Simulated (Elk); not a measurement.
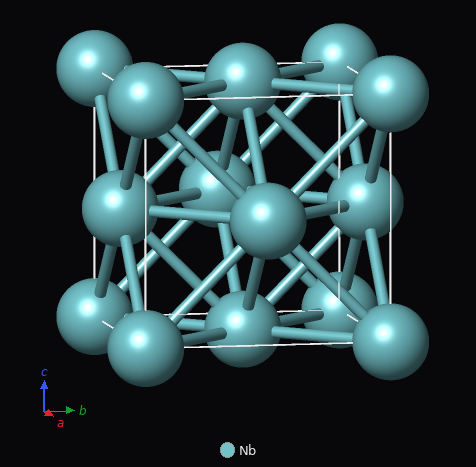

View slightly off an axis, drawn as a ball-and-stick model. One conventional unit cell is outlined, and atoms on its boundary appear in each equivalent place.

Size of the cell: a = 4.202 Å, b = 4.202 Å, c = 4.202 Å, α = 90.00°, β = 90.00°, γ = 90.00°.

Treated as bonds: Nb–Nb up to 3.33 Å (cut-off distances).

How many atoms make up the cell?

Answer. 4 (niobium), counting shared atoms by their share.

Which of the Bravais lattices applies?

Answer. Face-centred cubic.

Identify the space group.

Answer. Fm-3m (No. 225), with Nb on 4a.

Is the bonded network molecular, chain-like, layered or three-dimensional?

Answer. The bonds build a three-dimensional framework.

The structure was taken from a structure as deposited in the Crystallography Open Database. The cell was then strained or its atoms displaced on purpose. It was the input of a calculation with Elk.

Cost: the Elk run behind this took 15 s on one thread of Arm Neoverse N1. The command was `OMP_NUM_THREADS=1 elk`. The host was shared, so the time is rough.
